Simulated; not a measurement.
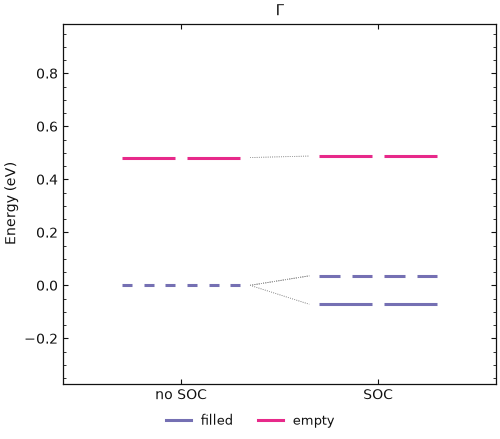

Levels at Γ, each bar one state with spin counted. Zero is the valence top without spin-orbit coupling, and the two sets are aligned on the mean of the six top valence states at Γ.

System: zincblende InP, space group F-43m (No. 216), 2 atoms in the primitive cell; cubic a = 5.861 Å. Run without spin-orbit coupling: LDA, built-in PAW, 8×8×8 k mesh, 420 eV cutoff, Fermi-Dirac smearing of 0.05 eV. Run with it: LDA, built-in PAW, 8×8×8 k mesh, 420 eV cutoff, Fermi-Dirac smearing of 0.05 eV. Neither carries moments.

How does spin-orbit coupling split the valence top at Γ?

Answer. The threefold valence top at Γ (six states with spin) splits into a fourfold level on top and a twofold one 0.11 eV below it, the split-off level.

What happens to the direct gaps?

Answer. The vertical gap goes from 0.48 to 0.45 eV at Γ. A third of the splitting is 0.04 eV, which accounts for the change at Γ: the fourfold level rises by about that much.

And the smallest gap over all k points computed?

Answer. It narrows from 0.48 eV (valence top at Γ, conduction bottom at Γ) to 0.45 eV.

The PAW data sets were made with another functional. LDA, GGA and most meta-GGA functionals understate gaps.

Wall-clock times with 2 atoms in the input: LDA band structure, 4.6 s on 2 threads of Arm Neoverse V2; LDA single point with spin-orbit coupling, 12 s on 2 threads of Intel Xeon at 2.5 GHz (Skylake/Cascade Lake). The times give a sense of scale, and aren't a controlled comparison. The hosts were shared with other jobs. The program was a development build.
